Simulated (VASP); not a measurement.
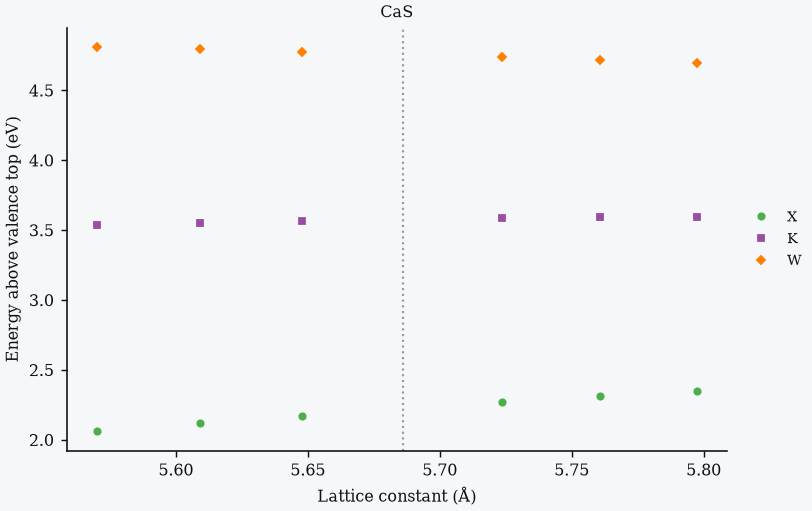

Lowest conduction level at each named k point, counted from the valence-band top at Γ. One run is left out (dotted line).

System: rocksalt CaS, space group Fm-3m, 2 atoms in the primitive cell. The cell is scaled uniformly. Method: PBEsol, VASP PAW PBE potentials, release 64 (Ca_sv, S), no spin polarisation, no spin-orbit coupling, 8×8×8 k mesh, 520 eV cutoff, Fermi-Dirac smearing of 0.05 eV (VASP).

```
       cell  X (eV)  K (eV)  W (eV)
a = 5.570 Å    2.06    3.53    4.81
a = 5.609 Å    2.12    3.55    4.79
a = 5.648 Å    2.17    3.56    4.77
a = 5.724 Å    2.27    3.58    4.74
a = 5.761 Å    2.31    3.59    4.71
a = 5.798 Å    2.35    3.60    4.69
```

**What does the missing run, at a = 5.686 Å, give?**

Fits through the other points against the logarithm of the volume give 2.22 eV at X, 3.57 eV at K and 4.75 eV at W (straight lines). The run itself gives 2.22, 3.58 and 4.76 eV, within 0.01 eV of the estimates.

**What are the deformation potentials dE/d ln V?**

Straight lines against ln V have slopes of +2.4 eV at X, +0.5 eV at K and −1.0 eV at W.

The PAW data sets were made with another functional. LDA, GGA and most meta-GGA functionals understate gaps. Γ is left out: the lowest level there has a kink along the series, as when two levels cross.

Wall times with 2 atoms in the input: PBEsol equation of state (6 runs), 16 to 18 s each; PBEsol single point, 18 s. They ran on one MPI rank of Intel Xeon Platinum 8488C (Sapphire Rapids). Launch command: `mpirun -np 1 vasp_std > vasp.out`. Each time covers all that its run computed. The hosts were shared, so the times are rough.
